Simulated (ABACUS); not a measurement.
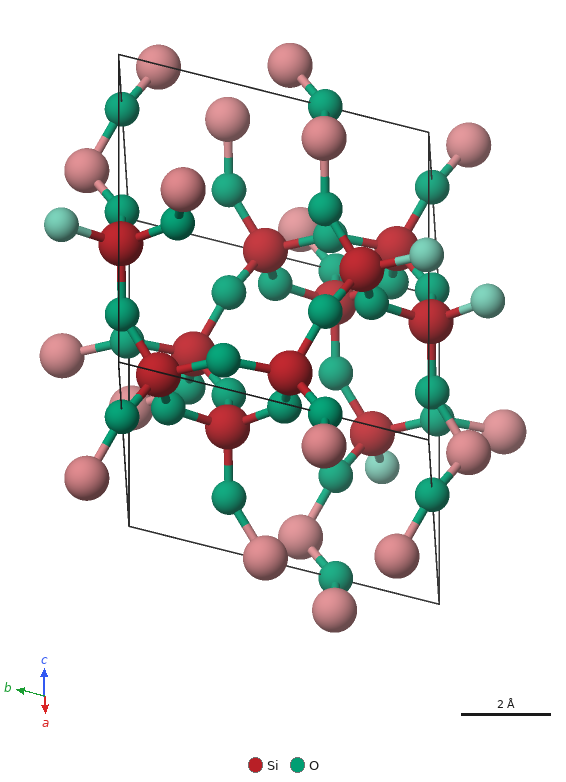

*The input geometry (ball-and-stick view of the cell 3 times as large as that of the calculation, set on its symmetry axes, seen at an oblique angle; neighbours outside the cell are drawn fainter).*

SiO2: single-point calculation (part 1 of 2)

- system: SiO2 (R32, 9 atoms in the cell)
- method: Kohn-Sham DFT of a periodic cell, PBE, PseudoDojo NC SR 0.4.1 PBE standard, no spin polarisation (ABACUS 3.10.1)

The structure derives from a Materials Project entry.

### Log
```
ABACUS v3.10.1

               Atomic-orbital Based Ab-initio Computation at UStc

 ------------------------------------------------------------------------------------

 READING GENERAL INFORMATION
                           global_out_dir = OUT.SiO2/
                           global_in_card = INPUT
                               pseudo_dir = ./
                              orbital_dir =
                                    DSIZE = 4
                                    GSIZE = 1

 READING UNITCELL INFORMATION
                                    ntype = 2
                  lattice constant (Bohr) = 1.88973
              lattice constant (Angstrom) = 1

 READING ATOM TYPE 1
                               atom label = Si
                      L=0, number of zeta = 1
                      L=1, number of zeta = 1
                      L=2, number of zeta = 1
             number of atom for this type = 3

 READING ATOM TYPE 2
                               atom label = O
                      L=0, number of zeta = 1
                      L=1, number of zeta = 1
                      L=2, number of zeta = 1
             number of atom for this type = 6

                        TOTAL ATOM NUMBER = 9
DIRECT COORDINATES
    atom                   x                   y                   z     mag                  vx                  vy                  vz
taud_Si1            0.2843290800        0.5000000000        0.7156709200  0.0000        0.0000000000        0.0000000000        0.0000000000
taud_Si2            0.5000000000        0.7156709200        0.2843290800  0.0000        0.0000000000        0.0000000000        0.0000000000
taud_Si3            0.7156709200        0.2843290800        0.5000000000  0.0000        0.0000000000        0.0000000000        0.0000000000
taud_O1            0.3335183350        0.6664816650        0.0000000000  0.0000        0.0000000000        0.0000000000        0.0000000000
taud_O2            0.6664816650        0.0000000000        0.3335183350  0.0000        0.0000000000        0.0000000000        0.0000000000
taud_O3            0.0000000000        0.3335183350        0.6664816650  0.0000        0.0000000000        0.0000000000        0.0000000000
taud_O4            0.6905117700        0.5000000000        0.3094882300  0.0000        0.0000000000        0.0000000000        0.0000000000
taud_O5            0.5000000000        0.3094882300        0.6905117700  0.0000        0.0000000000        0.0000000000        0.0000000000
taud_O6            0.3094882300        0.6905117700        0.5000000000  0.0000        0.0000000000        0.0000000000        0.0000000000

                          Volume (Bohr^3) = 966.75
                             Volume (A^3) = 143.257

 Lattice vectors: (Cartesian coordinate: in unit of a_0)
             +3.97557             +2.2953            +2.61654
             -3.97557             +2.2953            +2.61654
                   +0             -4.5906            +2.61654
 Reciprocal vectors: (Cartesian coordinate: in unit of 2 pi/a_0)
            +0.125768          +0.0726122           +0.127395
            -0.125768          +0.0726122           +0.127395
                   +0           -0.145224           +0.127395
 The esolver type has been set to : ksdft_pw

                PAO radial cut off (Bohr) = 7

 Read in pseudopotential file is Si.upf
                     pseudopotential type = NC
          exchange-correlation functional = PBE
                 nonlocal core correction = 1
                        valence electrons = 4
                                     lmax = 2
                           number of zeta = 2
                     number of projectors = 6
                           L of projector = 0
                           L of projector = 0
                           L of projector = 1
                           L of projector = 1
                           L of projector = 2
                           L of projector = 2
                PAO radial cut off (Bohr) = 7

 Read in pseudopotential file is O.upf
                     pseudopotential type = NC
          exchange-correlation functional = PBE
                 nonlocal core correction = 1
                        valence electrons = 6
                                     lmax = 2
                           number of zeta = 2
                     number of projectors = 5
                           L of projector = 0
                           L of projector = 0
                           L of projector = 1
                           L of projector = 1
                           L of projector = 2
     initial pseudo atomic orbital number = 36

 SETUP THE ELECTRONS NUMBER
            electron number of element Si = 4
      total electron number of element Si = 12
             electron number of element O = 6
       total electron number of element O = 36
            AUTOSET number of electrons:  = 48
                           occupied bands = 24
                                   NBANDS = 29
                                   NLOCAL = 81

 SETUP THE PLANE WAVE BASIS
 energy cutoff for charge/potential (unit:Ry) = 336
            fft grid for charge/potential = [ 60, 60, 60 ]
                        fft grid division = [ 1, 1, 1 ]
        big fft grid for charge/potential = [ 60, 60, 60 ]
                                     nbxx = 54000
                                     nrxx = 54000

 SETUP PLANE WAVES FOR CHARGE/POTENTIAL
                    number of plane waves = 100475
                         number of sticks = 2649

 PARALLEL PW FOR CHARGE/POTENTIAL
     PROC   COLUMNS(POT)             PW
        1            662          25118
        2            662          25118
        3            663          25120
        4            662          25119
 --------------- sum -------------------
        4           2649         100475
                            number of |g| = 6103
                                  max |g| = 30.3911
                                  min |g| = 0.0373195

----------- Double Check Mixing Parameters Begin ------------
mixing_type: broyden
mixing_beta: 0.7
mixing_gg0: 1
mixing_gg0_min: 0.1
mixing_ndim: 8
----------- Double Check Mixing Parameters End ------------

 LATTICE VECTORS: (CARTESIAN COORDINATE: IN UNIT OF A0)
             +3.97557             +2.2953            +2.61654
             -3.97557             +2.2953            +2.61654
                   +0             -4.5906            +2.61654
                       right hand lattice = 1
                                   NORM_A = 5.28392
                                   NORM_B = 5.28392
                                   NORM_C = 5.28392
                           ALPHA (DEGREE) = 97.5957
                           BETA  (DEGREE) = 97.5957
                           GAMMA (DEGREE) = 97.5957

 The lattice vectors have been changed (STRU_SIMPLE.cif)

(for optimal symmetric configuration:)
                             BRAVAIS TYPE = 7
                     BRAVAIS LATTICE NAME = 07. Rhombohedral (Trigonal) cell
                                    ibrav = 7
                                    IBRAV = 7
                                  BRAVAIS = TRIGONAL (RHOMBOEDRIC) CELL
                       LATTICE CONSTANT A = 5.28392
                               COS(ALPHA) = -0.132181
Original cell was already a primitive cell.
                        ROTATION MATRICES = 12
              PURE POINT GROUP OPERATIONS = 6
                   SPACE GROUP OPERATIONS = 6
                                       C2 = 3
                                       C3 = 2
                                       C4 = 0
                                       C6 = 0
                                       S1 = 0
                                       S3 = 0
                                       S4 = 0
                                       S6 = 0
                              POINT GROUP = D_3
                                       C2 = 3
                                       C3 = 2
                                       C4 = 0
                                       C6 = 0
                                       S1 = 0
                                       S3 = 0
                                       S4 = 0
                                       S6 = 0
               POINT GROUP IN SPACE GROUP = D_3

 SETUP K-POINTS
                                    nspin = 1
                   Input type of k points = Monkhorst-Pack(Gamma)
                                   nkstot = 125
                       right hand lattice = 1
(for reciprocal lattice: )
                             BRAVAIS TYPE = 7
                     BRAVAIS LATTICE NAME = 07. Rhombohedral (Trigonal) cell
                                    ibrav = 7
                       right hand lattice = 1
(for k-lattice: )
                             BRAVAIS TYPE = 7
                     BRAVAIS LATTICE NAME = 07. Rhombohedral (Trigonal) cell
                                    ibrav = 7
                       right hand lattice = 1
                        ROTATION MATRICES = 12
                               nkstot_ibz = 19
K-POINTS REDUCTION ACCORDING TO SYMMETRY
     IBZ    DIRECT_X    DIRECT_Y    DIRECT_Z  WEIGHT  ibz2bz
       1  0.00000000  0.00000000  0.00000000  0.0080       0
       2  0.20000000  0.00000000  0.00000000  0.0480       1
       3  0.40000000  0.00000000  0.00000000  0.0480       2
       4  0.20000000  0.20000000  0.00000000  0.0480       6
       5  0.40000000  0.20000000  0.00000000  0.0960       7
       6 -0.20000000  0.40000000  0.00000000  0.0960       8
       7 -0.20000000  0.20000000  0.00000000  0.0480       9
       8  0.40000000  0.40000000  0.00000000  0.0480      12
       9 -0.40000000  0.40000000  0.00000000  0.0480      13
      10  0.20000000  0.20000000  0.20000000  0.0160      31
      11  0.40000000  0.20000000  0.20000000  0.0480      32
      12 -0.20000000 -0.20000000  0.40000000  0.0480      33
      13 -0.20000000  0.20000000  0.20000000  0.0480      34
      14  0.40000000  0.40000000  0.20000000  0.0480      37
      15 -0.40000000  0.40000000  0.20000000  0.0960      38
      16 -0.20000000  0.40000000  0.20000000  0.0960      39
      17 -0.20000000  0.40000000  0.40000000  0.0480      43
      18  0.40000000  0.40000000  0.40000000  0.0160      62
      19 -0.40000000  0.40000000  0.40000000  0.0480      63

                               nkstot now = 19
[... K-POINTS DIRECT COORDINATES: 19 rows ...]

           k-point number in this process = 19
       minimum distributed K point number = 19
[... stars of the k points ...]

[... K-POINTS CARTESIAN COORDINATES: 19 rows ...]

[... K-POINTS DIRECT COORDINATES: 19 rows ...]

 SETUP PLANE WAVES FOR WAVE FUNCTIONS
     energy cutoff for wavefunc (unit:Ry) = 84
              fft grid for wave functions = [ 60, 60, 60 ]
                    number of plane waves = 14817
                         number of sticks = 743

 PARALLEL PW FOR WAVE FUNCTIONS
     PROC   COLUMNS(POT)             PW
        1            186           3705
        2            186           3705
        3            185           3703
        4            186           3704
 --------------- sum -------------------
        4            743          14817

 SETUP NONLOCAL PSEUDOPOTENTIALS IN PLANE WAVE BASIS
 Si non-local projectors:
 projector 1 L=0
 projector 2 L=0
 projector 3 L=1
 projector 4 L=1
 projector 5 L=2
 projector 6 L=2
 O non-local projectors:
 projector 1 L=0
 projector 2 L=0
 projector 3 L=1
 projector 4 L=1
 projector 5 L=2
      TOTAL NUMBER OF NONLOCAL PROJECTORS = 132

 Init Non-Local PseudoPotential table :
 Init Non-Local-Pseudopotential done.

                                     npwx = 3147

 Make real space PAO into reciprocal space.
       max mesh points in Pseudopotential = 701
     dq(describe PAO in reciprocal space) = 0.01
                                    max q = 1104

 number of pseudo atomic orbitals for Si is 2
WARNING: norm of atomic wavefunction # 1 of atomic type Si is 0.999875, renormalized
WARNING: norm of atomic wavefunction # 2 of atomic type Si is 0.996128, renormalized

 number of pseudo atomic orbitals for O is 2
WARNING: norm of atomic wavefunction # 2 of atomic type O is 0.999977, renormalized

 -------------------------------------------
 SELF-CONSISTENT
 -------------------------------------------
                                 init_chg = atomic

 PW ALGORITHM --------------- ION=   1  ELEC=   1--------------------------------

 Density error is 2.20069242903
                          Error Threshold = 0.01
----------------------------------------------------------
     Energy           Rydberg                 eV
----------------------------------------------------------
 E_KohnSham     -223.9423392240      -3046.8918368952
 E_Harris       -206.1860740397      -2805.3054551894
 E_Fermi        0.1271631386         1.7301432607
----------------------------------------------------------

 PW ALGORITHM --------------- ION=   1  ELEC=   2--------------------------------

 Density error is 0.75484334199
                          Error Threshold = 0.00458477589381
----------------------------------------------------------
     Energy           Rydberg                 eV
----------------------------------------------------------
 E_KohnSham     -224.5460998636      -3055.1064218219
 E_Harris       -233.3799333283      -3175.2968921255
 E_Fermi        0.2553929148         3.4747988701
----------------------------------------------------------

 PW ALGORITHM --------------- ION=   1  ELEC=   3--------------------------------

 Density error is 0.0141724179454
                          Error Threshold = 0.00157259029581
----------------------------------------------------------
     Energy           Rydberg                 eV
----------------------------------------------------------
 E_KohnSham     -224.7027581827      -3057.2378676009
 E_Harris       -223.3811324838      -3039.2562274724
 E_Fermi        0.2222250859         3.0235274071
----------------------------------------------------------

 PW ALGORITHM --------------- ION=   1  ELEC=   4--------------------------------

 Density error is 0.000860073823369
                          Error Threshold = 2.95258707196e-05
----------------------------------------------------------
     Energy           Rydberg                 eV
```

Hardware: the PBE single point behind this (9 atoms in its input) on 4 MPI ranks of Intel Xeon Platinum 8581C (Emerald Rapids). Launch command: `OMP_NUM_THREADS=1 mpirun -np 4 abacus > log`.
